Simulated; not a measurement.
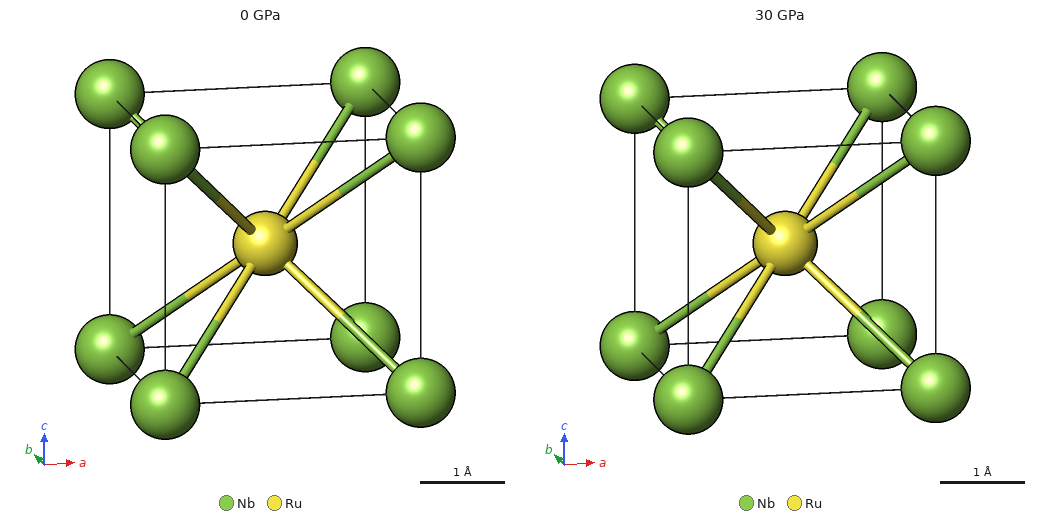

NbRu, caesium chloride (CsCl, B2) type, space group Pm-3m (No. 221), relaxed (cell and atoms) under a series of hydrostatic pressures; the conventional cell is drawn at the lowest and the highest, to one scale (sticks follow a distance rule). The start was a structure as deposited in the Crystallography Open Database.

Alike in all runs: unnamed code; functional PBEsol; potentials built-in PAW; cutoff 420 eV; k mesh 8 × 8 × 8 on the run's cell of 2 atoms; occupations fermi-dirac, width 0.05 eV; no spin polarisation; no spin-orbit coupling.

| pressure (GPa) | volume (Å³/atom) | a (Å) |
| --- | --- | --- |
| 0.0 | 15.481 | 3.140 |
| 2.0 | 15.359 | 3.132 |
| 5.0 | ? | ? |
| 10.0 | 14.920 | 3.102 |
| 20.0 | 14.453 | 3.069 |
| 30.0 | 14.050 | 3.040 |

Fit a third-order Birch-Murnaghan equation to the rows given and use it to fill in the volume that is left out.

Answer. The fit gives V0 = 15.48 Å³/atom, B0 = 251 GPa and B0′ = 4.3, which puts the volume at 5.0 GPa at 15.19 Å³/atom. The run gave volume 15.188 Å³/atom; a 3.120 Å.

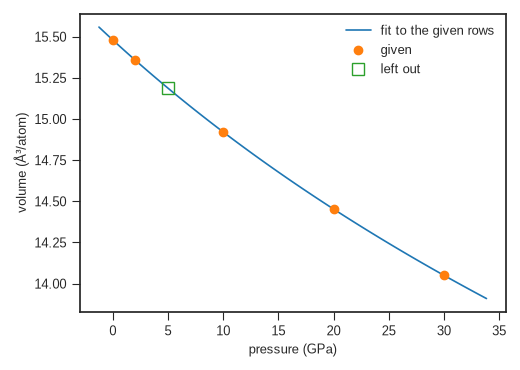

Volume against pressure, with the fit. The structure was kept in its own symmetry, so a change to another phase within this range wouldn't be seen.

Caveat: the plane-wave basis is chosen anew once the cell has moved, so the energies of steps on either side of that aren't comparable.

Run times: 6 timed runs behind this (PBEsol cell relaxation; inputs of 2 atoms) took 3.4 to 4.8 s of wall time each (median 3.8 s), on 2 threads of AMD EPYC 7R13 (Zen 3). Launch command: `dft run input.yaml --threads 2 --pin off --max-ram 5632MiB --backend cpu --events-out ev --progress --plain --runs-dir out`. The hosts were shared, and the program was a development build.
